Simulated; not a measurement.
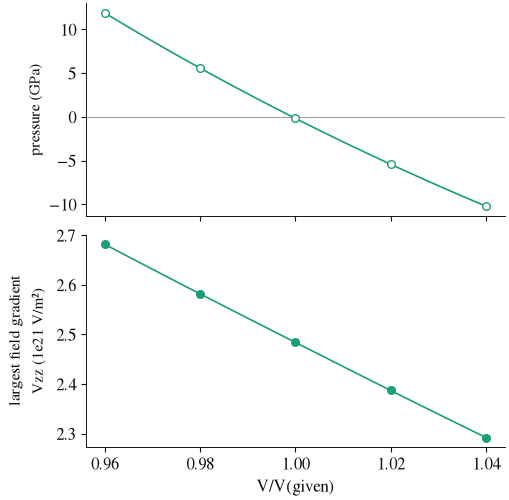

Plotted: pressure and largest field gradient Vzz against V/V(given) for C, space group C2/m (No. 12).

Starting cell:
```xyz
2
Lattice="2.1273 -1.2283 0.0000 2.1273 1.2283 0.0000 -1.3791 0.0000 3.5028" Properties=species:S:1:pos:R:3 pbc="T T T"
C     3.5455    0.0000    0.0003
C    -0.6699    0.0000    3.5025
```

Method: periodic Kohn-Sham DFT of a crystal at fixed atoms, scaled to the stated factor times the given cell; pressure positive in compression. Level: r2SCAN.

method frozen-core PAW; relativity scalar; k mesh 16×16×9; occupations Fermi–Dirac; smearing width 0.03 eV; wave cutoff 500 eV; PAW set soft_2.

V(given) is 9.15 Å³/atom.

What does the pressure do across the range?

It falls from 11.9 GPa at V/V(given) 0.96 to −10.2 GPa at 1.04, and changes sign near 1.00.

What does the largest field gradient Vzz do across the range?

It falls from 2.682 1e21 V/m² at V/V(given) 0.96 to 2.292 1e21 V/m² at 1.04.

Caveats: PAW files made with PBE; the atomic fractions, and in a volume scan the shape, are frozen while scaling, which makes layered, chain and framework solids too stiff.

The computed values:

| V/V(given) | pressure (GPa) | largest field gradient Vzz (1e21 V/m²) |
| --- | --- | --- |
| 0.96 | 11.9 | 2.682 |
| 0.98 | 5.6 | 2.582 |
| 1.00 | −0.2 | 2.484 |
| 1.02 | −5.4 | 2.387 |
| 1.04 | −10.2 | 2.292 |

Cost: 5 timed runs behind this (inputs of 2 atoms) took 7 to 28 s of wall time each (median 7.2 s), on one thread (processor not recorded). The program was a development build.
